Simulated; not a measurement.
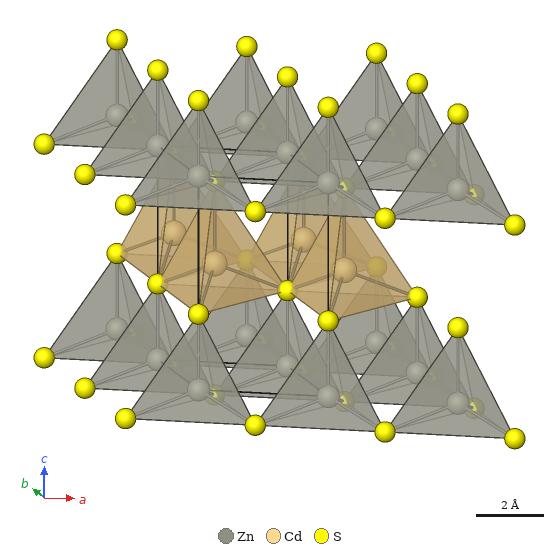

Reference structure: solid ZnCdS$_{2}$ (built on the database structure type) at its r2SCAN-relaxed geometry. A polyhedral model of the cell of the calculation, repeated 2 × 2 × 1 with one cell outlined, seen slightly off an axis.

The calculation used DFT, PBE, plane waves, PAW. Set-up: plane-wave cutoff 420 eV; k-point mesh 12 × 12 × 4; occupations fermi dirac; smearing width 0.02 eV; no spin polarisation.

Change: The cell is strained by 0.0 % along c and −2.2 % across it (volume −4.3 %). The atoms were relaxed with r2SCAN under that strain, and this is a single point on that geometry.

Question: Predict the response.

Answer: Near-neighbour distances before and after: S–Zn 2.397 → 2.354 Å, Cd–S 2.533 → 2.499 Å, Cd–S 2.501 → 2.475 Å, S–Zn 2.325 → 2.299 Å. The space group stays P3m1 (No. 156). The energy rises by 20.2 meV per atom. The pressure goes from 1.7 to 4.8 GPa. The principal stresses (compression positive) are 4.0 GPa along c and 5.1 GPa across it. The largest force is 0.041 eV/Å, on an S atom.

The changed structure in the same view:

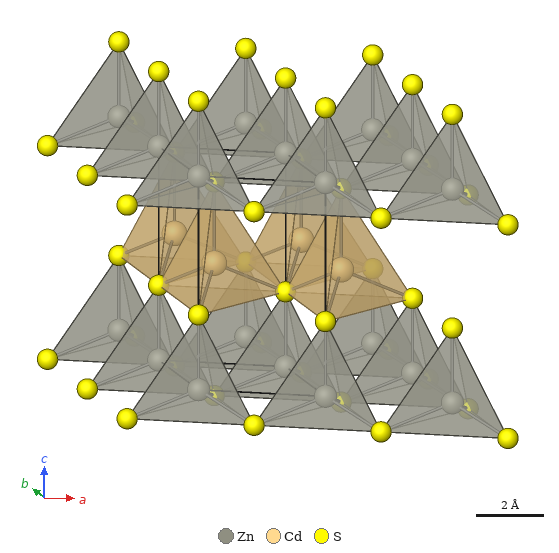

Run times: of two timed runs behind this (PBE single point; inputs of 4 atoms), the shorter needed 4.8 s of wall time and the longer 5.5 s, on 4 threads of Arm Neoverse V1. Launch command: `dft run input.yaml --threads 4 --pin off --max-ram 4608MiB --backend cpu --events-out ev --progress --plain --runs-dir out`. The hosts were shared with other jobs. The program was a development build.
